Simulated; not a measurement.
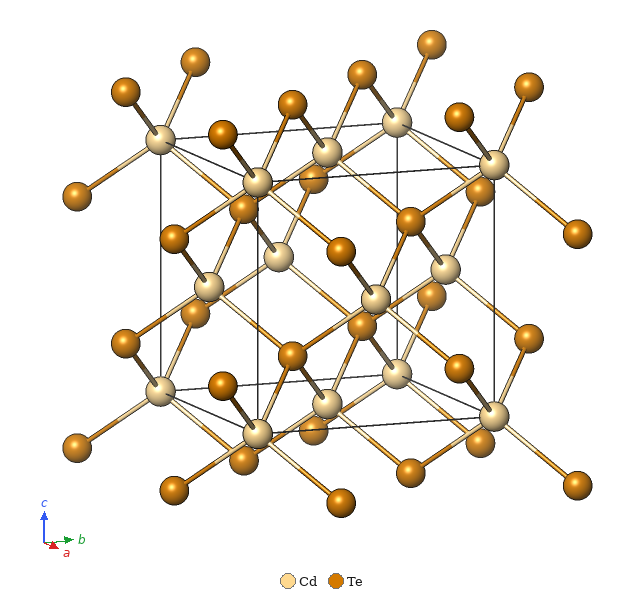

This ball-and-stick model is shown slightly off an axis. The conventional unit cell is outlined; an atom on or near a face, edge or corner is repeated at each equivalent position. Neighbours across the faces are drawn wherever a bond reaches them. Cell: a = 6.56 Å, b = 6.56 Å, c = 6.56 Å, α = 90.00°, β = 90.00°, γ = 90.00°.

The cell started as a structure as deposited in the Crystallography Open Database. Earlier steps of the study may have refined or changed the cell and positions. An electronic-structure calculation with the program was run on it.

> What structure is drawn here?

The structure is one of CdTe. Its lattice is face-centred cubic, its space group F-43m (No. 216). It belongs to the family called zinc blende (sphalerite type). Content of the cell: 4 Cd, 4 Te (Z = 4). The neighbours of Cd are four Te in a tetrahedral arrangement at about 2.8 Å. The coordination shell of Te holds four Cd in a tetrahedral arrangement at about 2.8 Å. The bonds build a three-dimensional framework.

Theory: DFT r2SCAN, scalar-relativistic, plane waves, PAW. Numerical settings: a kinetic-energy cutoff of 500 eV, k-points about 0.21 Å⁻¹ apart, Gaussian smearing of 0.02 eV, no spin polarisation.

> Does it come out as a metal, or with a gap?

A semiconductor at this level, with a gap of 1.17 eV, direct.

> What net charge does each kind of atom have (Bader)?

Cd +0.62 e; Te -0.62 e.

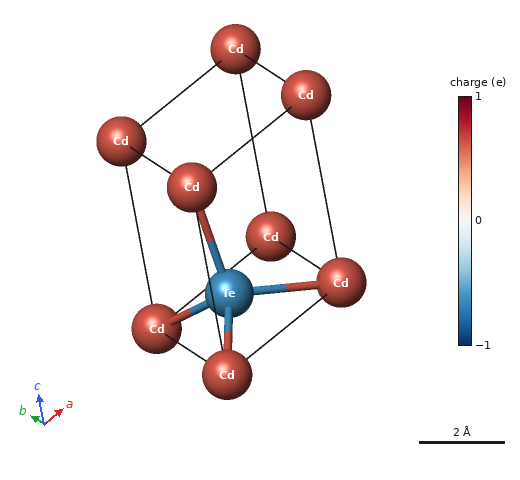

The atoms coloured by those charges. The run's cell of 2 atoms is drawn, so axes and origin can differ from the first picture.

> Is the structure in equilibrium?

Yes. All forces vanish to within 0.01 eV/Å. The pressure is 0.0 GPa, close to zero.

Run time: a run of the r2SCAN single point behind this (2 atoms in its input) took 60 s on one thread of Arm Neoverse V1, with a peak memory of 0.55 GiB. Launch command: `dft run input.yaml --threads 1 --pin off --max-ram 2560MiB --backend cpu --events-out ev --progress --plain --runs-dir out`. The host was shared, and the program was a development build.
